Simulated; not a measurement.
A Fermi-surface calculation for Li$_{3}$Pb (I4/mmm).

The calculation's input:

```yaml
crystal:
  lattice:
    - [-2.33574273, 2.33574273, 3.34429219]
    - [2.33574273, -2.33574273, 3.34429219]
    - [2.33574273, 2.33574273, -3.34429219]
  atoms:
    - { symbol: Li, position: [0.75, 0.25, 0.5] }
    - { symbol: Li, position: [0.25, 0.75, 0.5] }
    - { symbol: Li, position: [0.5, 0.5, 0.0] }
    - { symbol: Pb, position: [0.0, 0.0, 0.0] }
basis:
  ecutwfc: 420
kpoints:
  mp_grid: { grid: [12, 12, 12] }
hamiltonian:
  xc: pbe
  pseudopotentials: { kind: paw_fr }
scf:
  occupations: { method: gaussian, width: 0.05 }
output:
  forces: true
  eigenvalues: true
  eigenstates:
    nscf_kmesh: { grid: [20, 20, 20] }
    top_band: c12
    de_dk: true
    localisation: true
  stress: true
checkpoint:
  write: ck
  compress: false
  write_wavefunctions: false
  write_every: 100000
magnetization:
  noncollinear: true
  spin_orbit: true
```

Run with:

```sh
dft run input.yaml --threads 1 --pin off --max-ram 3072MiB --backend cpu --events-out ev --progress --plain --runs-dir out
```

Level of theory: DFT PBE, spin-orbit coupling, plane waves, PAW; levels and slopes on a dense k mesh at the converged density. Non-magnetic. With an inversion centre and no moment every band is doubly degenerate; a pair is shown and named once. The levels come from a k mesh of 20×20×20 points. Unrelaxed database geometry. The cell comes from a database of computed structures, not from a measurement.

Three doubly degenerate bands cross the Fermi level; this is a three-dimensional metal. The density of states at the Fermi level is 1.3 states/eV per primitive cell. The intraband plasma frequency is 4.7 eV in all directions.

Band pair 19/20: one hole pocket centred at Γ (0.19 % of the zone); weight Pb (60 %) and Li (40 %).
Band pair 21/22: an open hole network that joins neighbouring zones in all directions (9.0 % of the zone); mean Fermi speed 5.9 × 10⁵ m/s.
Band pair 23/24: a multiply connected open sheet, with filled and empty regions both running through the repeated zones in all directions (the band is filled at M, X and P and empty at Γ and N); weight Li (62 %) and Pb (38 %).
Weights are shares of the states' density in the atoms' Voronoi cells.
The shape of the surface of band pair 21/22 changes its kind within 0.04 eV of this level, so small parts may appear, vanish, join or separate.

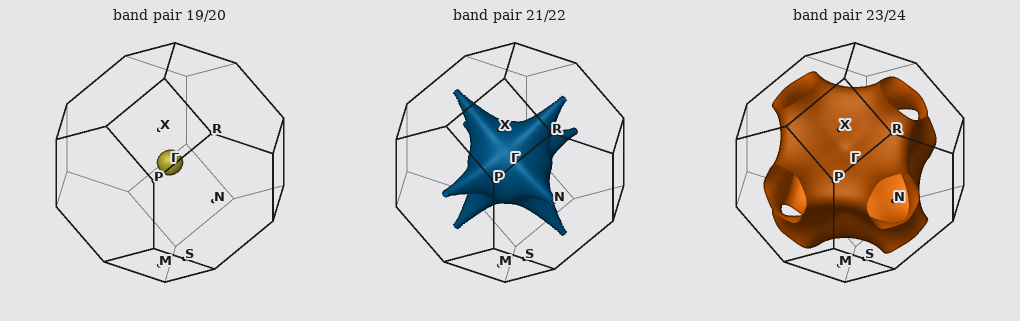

Each panel holds one band. The brighter face of a sheet looks towards empty states.

Necks and pockets thinner than about two mesh steps aren't resolved, so separate pockets may in truth be joined.

Cost: 10 min on 1 thread of Arm Neoverse V1, on a shared host, peak memory 1.5 GiB.
